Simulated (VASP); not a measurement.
**Run report: MoTe2, geometry relaxation (part 2 of 2)**

Continued. System: MoTe2 (P2₁/m, 6 atoms in the cell). Method: Kohn-Sham DFT of a periodic cell, rev-vdW-DF2, VASP PAW PBE potentials, recommended (VASP 6.6.1); cutoff 600 eV, 4×8×1 k-mesh, fermi-dirac of 0.05 eV. The structure derives from a Materials Project entry. The run did not end well.

Geometry of the input (Å; fractional positions):
```
6.3616  0.0000  0.0000
0.0000  3.4804  0.0000
-0.0857  0.0000  36.1759
Te 0.4293  0.7500  0.5407
Te 0.5707  0.2500  0.4593
Te 0.9208  0.2500  0.5565
Te 0.0792  0.7500  0.4435
Mo 0.1813  0.2500  0.4975
Mo 0.8187  0.7500  0.5025
```

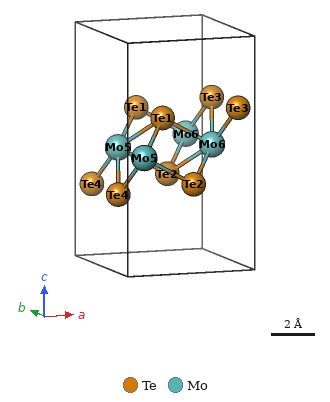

Figure 1. The structure as given in the input (ball-and-stick view of the 1 × 2 repeat of the cell, with the vacuum cut short, seen slightly off an axis; atoms are numbered from 1 in the order of the input).

### Parts of OUTCAR, continued
```
 -----------------------------------------------------------------------------
  energy-cutoff  :      600.00
  volume of cell :      800.97
      direct lattice vectors                 reciprocal lattice vectors
     6.361609016  0.000000000  0.000000000     0.157192936  0.000000000  0.000372566
     0.000000000  3.480403060  0.000000000     0.000000000  0.287323044  0.000000000
    -0.085741223  0.000000000 36.175890469     0.000000000  0.000000000  0.027642720

 POSITION                                       TOTAL-FORCE (eV/Angst)
 -----------------------------------------------------------------------------------
      2.68437      2.61030     19.56043         0.025190     -0.000000      0.048411
      3.59150      0.87010     16.61546        -0.025190     -0.000000     -0.048411
      5.81036      0.87010     20.13287        -0.016800     -0.000000      0.207181
      0.46551      2.61030     16.04302         0.016800      0.000000     -0.207181
      1.11101      0.87010     17.99625         0.017141     -0.000000      0.023721
      5.16486      2.61030     18.17964        -0.017141     -0.000000     -0.023721
 -----------------------------------------------------------------------------------
    total drift:                                0.000000     -0.000000     -0.000000

  FREE ENERGIE OF THE ION-ELECTRON SYSTEM (eV)
  ---------------------------------------------------
  free  energy   TOTEN  =       -23.7551436284 eV

  energy  without entropy=      -23.7467367897  energy(sigma->0) =      -23.75094021

Total vdW correction in eV:      8.3727143

--------------------------------------- Ionic step        2  -------------------------------------------

 number of electron      51.9999999 magnetization

------------------------ aborting loop because EDIFF is reached ----------------------------------------

  FORCE on cell =-STRESS in cart. coord.  units (eV):
  Direction    XX          YY          ZZ          XY          YZ          ZX
  --------------------------------------------------------------------------------------
  -------------------------------------------------------------------------------------
  Total        0.0485789     -0.2555452     -0.1417909      0.0000000      0.0000000      0.1510621
  in kB        0.0977410     -0.5141583     -0.2852841      0.0000000      0.0000000      0.3039377
  external PRESSURE =      -0.2339004 kB  Pullay stress =       0.0000000 kB

 VOLUME and BASIS-vectors are now :
 -----------------------------------------------------------------------------
  energy-cutoff  :      600.00
  volume of cell :      796.31
      direct lattice vectors                 reciprocal lattice vectors
     6.327146373  0.000000000  0.000127456     0.158049126  0.000000000  0.000366596
     0.000000000  3.452595795  0.000000000     0.000000000  0.289637148  0.000000000
    -0.084551921  0.000000000 36.452547585    -0.000000553  0.000000000  0.027432924

 POSITION                                       TOTAL-FORCE (eV/Angst)
 -----------------------------------------------------------------------------------
      2.67143      2.58945     19.71243         0.026399      0.000000      0.003402
      3.57117      0.86315     16.74024        -0.026399      0.000000     -0.003402
      5.77848      0.86315     20.29703         0.014909      0.000000     -0.028154
      0.46412      2.58945     16.15565        -0.014909      0.000000      0.028154
      1.10617      0.86315     18.13506        -0.059029      0.000000      0.001283
      5.13642      2.58945     18.31762         0.059029      0.000000     -0.001283
 -----------------------------------------------------------------------------------
    total drift:                                0.000000      0.000000     -0.000000

  FREE ENERGIE OF THE ION-ELECTRON SYSTEM (eV)
  ---------------------------------------------------
  free  energy   TOTEN  =       -23.7669106671 eV

  energy  without entropy=      -23.7572493815  energy(sigma->0) =      -23.76208002

Total vdW correction in eV:      8.3368032

--------------------------------------- Ionic step        3  -------------------------------------------

 number of electron      51.9999999 magnetization

------------------------ aborting loop because EDIFF is reached ----------------------------------------

  FORCE on cell =-STRESS in cart. coord.  units (eV):
  Direction    XX          YY          ZZ          XY          YZ          ZX
  --------------------------------------------------------------------------------------
  -------------------------------------------------------------------------------------
  Total        0.0459150     -0.2591930     -0.1425325      0.0000000      0.0000000      0.1508515
  in kB        0.0923835     -0.5215107     -0.2867833      0.0000000      0.0000000      0.3035215
  external PRESSURE =      -0.2386368 kB  Pullay stress =       0.0000000 kB

 VOLUME and BASIS-vectors are now :
 -----------------------------------------------------------------------------
  energy-cutoff  :      600.00
  volume of cell :      796.29
      direct lattice vectors                 reciprocal lattice vectors
     6.327000489  0.000000000  0.000127995     0.158052770  0.000000000  0.000366571
     0.000000000  3.452478083  0.000000000     0.000000000  0.289647023  0.000000000
    -0.084546886  0.000000000 36.453718710    -0.000000555  0.000000000  0.027432042

 POSITION                                       TOTAL-FORCE (eV/Angst)
 -----------------------------------------------------------------------------------
      2.67137      2.58936     19.71307         0.026361     -0.000000      0.003222
      3.57108      0.86312     16.74077        -0.026361      0.000000     -0.003222
      5.77834      0.86312     20.29772         0.015018     -0.000000     -0.028972
      0.46411      2.58936     16.15612        -0.015018     -0.000000      0.028972
      1.10615      0.86312     18.13564        -0.059387      0.000000      0.001141
      5.13630      2.58936     18.31820         0.059387     -0.000000     -0.001141
 -----------------------------------------------------------------------------------
    total drift:                                0.000000     -0.000000     -0.000000

  FREE ENERGIE OF THE ION-ELECTRON SYSTEM (eV)
  ---------------------------------------------------
  free  energy   TOTEN  =       -23.7669102250 eV

  energy  without entropy=      -23.7572412515  energy(sigma->0) =      -23.76207574

Total vdW correction in eV:      8.3366372

--------------------------------------- Ionic step        4  -------------------------------------------

 number of electron      51.9999999 magnetization

 E-fermi :  -2.3131     XC(G=0):  -2.5070     alpha+bet : -2.5938

 val. band max:       -2.4493821308   @ k =   0.0000   0.1250   0.0000
 cond. band min:      -2.3064122440   @ k =   0.0000   0.1250   0.0000
 fundamental gap:      0.1429698868
 Fermi energy:        -2.3130837172

 k-point     1 :       0.0000    0.0000    0.0000
  band No.  band energies     occupation
      1     -63.2985      2.00000
      2     -63.2348      2.00000
      3     -37.5721      2.00000
      4     -37.5043      2.00000
      5     -37.4654      2.00000
      6     -37.3294      2.00000
      7     -37.3222      2.00000
      8     -37.1373      2.00000
      9     -15.1903      2.00000
     10     -14.2518      2.00000
     11     -13.4087      2.00000
     12     -13.2082      2.00000
     13      -7.9413      2.00000
     14      -7.2811      2.00000
     15      -6.9928      2.00000
     16      -6.2455      2.00000
     17      -5.0639      2.00000
     18      -4.6893      2.00000
     19      -4.5996      2.00000
     20      -4.3463      2.00000
     21      -3.9640      2.00000
     22      -3.6681      2.00000
     23      -3.3420      2.00000
     24      -2.8503      1.99996
     25      -2.6491      1.99759
     26      -2.0529      0.01093
     27      -1.6673      0.00000
     28      -1.1569      0.00000
     29      -0.6654      0.00000
     30      -0.2573      0.00000
     31       0.0112      0.00000

 k-point     2 :       0.2500    0.0000    0.0000
  band No.  band energies     occupation
      1     -63.2984      2.00000
      2     -63.2350      2.00000
      3     -37.5683      2.00000
      4     -37.5039      2.00000
      5     -37.4654      2.00000
      6     -37.3298      2.00000
      7     -37.3227      2.00000
      8     -37.1409      2.00000
      9     -15.0003      2.00000
     10     -14.1737      2.00000
     11     -13.7625      2.00000
     12     -13.3136      2.00000
     13      -7.7013      2.00000
     14      -7.0156      2.00000
     15      -6.6188      2.00000
     16      -6.1231      2.00000
     17      -5.3874      2.00000
     18      -4.6234      2.00000
     19      -4.4612      2.00000
     20      -4.4245      2.00000
     21      -4.2941      2.00000
     22      -3.5503      2.00000
     23      -3.4091      2.00000
     24      -2.9756      2.00000
     25      -2.7861      1.99984
     26      -2.4610      1.90137
     27      -1.9691      0.00205
     28      -1.1345      0.00000
     29      -0.8687      0.00000
     30      -0.3738      0.00000
     31       0.2681      0.00000

 k-point     3 :       0.5000    0.0000    0.0000
  band No.  band energies     occupation
      1     -63.2983      2.00000
      2     -63.2351      2.00000
      3     -37.5643      2.00000
      4     -37.5035      2.00000
      5     -37.4655      2.00000
      6     -37.3302      2.00000
      7     -37.3233      2.00000
      8     -37.1446      2.00000
      9     -14.5437      2.00000
     10     -14.4253      2.00000
     11     -13.9705      2.00000
     12     -13.4878      2.00000
     13      -7.1707      2.00000
     14      -6.9302      2.00000
     15      -6.7442      2.00000
     16      -5.6611      2.00000
     17      -5.2628      2.00000
     18      -4.5652      2.00000
     19      -4.5379      2.00000
     20      -4.4494      2.00000
     21      -4.2934      2.00000
     22      -3.6842      2.00000
     23      -3.6806      2.00000
     24      -3.1962      2.00000
     25      -3.0744      2.00000
     26      -2.8758      1.99997
     27      -2.2215      0.27587
     28      -1.1428      0.00000
     29      -0.9550      0.00000
     30      -0.4891      0.00000
     31       0.4342      0.00000

 k-point     4 :       0.0000    0.1250    0.0000
  band No.  band energies     occupation
      1     -63.2952      2.00000
      2     -63.2363      2.00000
      3     -37.5730      2.00000
      4     -37.5264      2.00000
      5     -37.4579      2.00000
      6     -37.3551      2.00000
      7     -37.3034      2.00000
      8     -37.1389      2.00000
      9     -15.0126      2.00000
     10     -14.1364      2.00000
     11     -13.3243      2.00000
     12     -13.0921      2.00000
     13      -7.7613      2.00000
     14      -7.0890      2.00000
     15      -6.9161      2.00000
     16      -6.1677      2.00000
     17      -5.1846      2.00000
     18      -5.0649      2.00000
     19      -4.7551      2.00000
     20      -4.5334      2.00000
     21      -3.9786      2.00000
     22      -3.6876      2.00000
     23      -3.4447      2.00000
     24      -3.1347      2.00000
     25      -2.6926      1.99899
     26      -2.4494      1.87708
     27      -2.3064      0.93338
     28      -0.9651      0.00000
     29      -0.4379      0.00000
     30      -0.3761      0.00000
     31      -0.2328      0.00000

 k-point     5 :       0.2500    0.1250    0.0000
  band No.  band energies     occupation
      1     -63.2950      2.00000
      2     -63.2364      2.00000
      3     -37.5701      2.00000
      4     -37.5266      2.00000
      5     -37.4578      2.00000
      6     -37.3557      2.00000
      7     -37.3031      2.00000
      8     -37.1419      2.00000
      9     -14.8284      2.00000
     10     -14.0583      2.00000
     11     -13.6500      2.00000
     12     -13.2079      2.00000
     13      -7.5004      2.00000
     14      -6.8626      2.00000
     15      -6.5743      2.00000
     16      -6.0034      2.00000
     17      -5.5703      2.00000
     18      -5.0799      2.00000
     19      -4.6929      2.00000
     20      -4.3751      2.00000
     21      -4.2970      2.00000
     22      -3.7326      2.00000
     23      -3.5666      2.00000
     24      -3.1754      2.00000
     25      -2.9384      1.99999
     26      -2.7440      1.99964
     27      -1.9642      0.00186
     28      -1.3664      0.00000
     29      -0.7653      0.00000
     30      -0.4083      0.00000
     31      -0.0698      0.00000

 [... the levels of 9 k-points are left out ...]

 k-point    15 :       0.5000    0.5000    0.0000
  band No.  band energies     occupation
      1     -63.2602      2.00000
      2     -63.2602      2.00000
      3     -37.6279      2.00000
      4     -37.6279      2.00000
      5     -37.4099      2.00000
      6     -37.4099      2.00000
      7     -37.2092      2.00000
      8     -37.2092      2.00000
      9     -13.1898      2.00000
     10     -13.1898      2.00000
     11     -12.7795      2.00000
     12     -12.7795      2.00000
     13      -8.0473      2.00000
     14      -8.0473      2.00000
     15      -7.0228      2.00000
     16      -7.0228      2.00000
     17      -5.6256      2.00000
     18      -5.6256      2.00000
     19      -4.6889      2.00000
     20      -4.6889      2.00000
     21      -4.6405      2.00000
     22      -4.6405      2.00000
     23      -4.0002      2.00000
     24      -4.0002      2.00000
     25      -3.1734      2.00000
     26      -3.1734      2.00000
     27      -1.1952      0.00000
     28      -1.1952      0.00000
     29      -0.4811      0.00000
     30      -0.4811      0.00000
     31      -0.0352      0.00000

------------------------ aborting loop because EDIFF is reached ----------------------------------------

  FORCE on cell =-STRESS in cart. coord.  units (eV):
  Direction    XX          YY          ZZ          XY          YZ          ZX
  --------------------------------------------------------------------------------------
  -------------------------------------------------------------------------------------
  Total        0.2882087      0.1255805      0.1962717      0.0000000      0.0000000     -0.0204119
  in kB        0.5817695      0.2534931      0.3961883      0.0000000      0.0000000     -0.0412028
  external PRESSURE =       0.4104836 kB  Pullay stress =       0.0000000 kB

 VOLUME and BASIS-vectors are now :
 -----------------------------------------------------------------------------
  energy-cutoff  :      600.00
  volume of cell :      793.72
      direct lattice vectors                 reciprocal lattice vectors
     6.327169732  0.000000000  0.007816526     0.158048334  0.000000000  0.000174625
     0.000000000  3.443531621  0.000000000     0.000000000  0.290399540  0.000000000
    -0.040250288  0.000000000 36.429443055    -0.000033912  0.000000000  0.027450286

 POSITION                                       TOTAL-FORCE (eV/Angst)
 -----------------------------------------------------------------------------------
      2.69675      2.58265     19.70355         0.005595      0.000000      0.018166
      3.59017      0.86088     16.73371        -0.005595      0.000000     -0.018166
      5.80384      0.86088     20.29052        -0.007677      0.000000      0.043080
      0.48308      2.58265     16.14674         0.007677      0.000000     -0.043080
      1.12541      0.86088     18.12509         0.032395     -0.000000      0.000094
      5.16151      2.58265     18.31217        -0.032395      0.000000     -0.000094
 -----------------------------------------------------------------------------------
    total drift:                                0.000000      0.000000      0.000000

  FREE ENERGIE OF THE ION-ELECTRON SYSTEM (eV)
  ---------------------------------------------------
  free  energy   TOTEN  =       -23.7673493173 eV

  energy  without entropy=      -23.7570948069  energy(sigma->0) =      -23.76222206

Total vdW correction in eV:      8.3231363

--------------------------------------- Ionic step        5  -------------------------------------------

Total vdW correction in eV:      8.3231169

 number of electron      51.9999999 magnetization

 Free energy of the ion-electron system (eV)
  ---------------------------------------------------
  ext. energy  EPLUGINS =         0.00000000
  ---------------------------------------------------
  free energy    TOTEN  =       -23.76809179 eV

  energy without entropy =      -23.75796532  energy(sigma->0) =      -23.76302855

------------------------ aborting loop because hard stop was set ---------------------------------------
```

### Outcome

| quantity | value |
| --- | --- |
| outcome | stopped at the time limit |
| space group (tolerance 0.01 Å) | P2₁/m (11) |
| hardware | 1 thread of Intel Xeon (Granite Rapids), 64 GiB of memory available, shared host |

### What went wrong

The run was cut off by its time limit, so the output is incomplete.
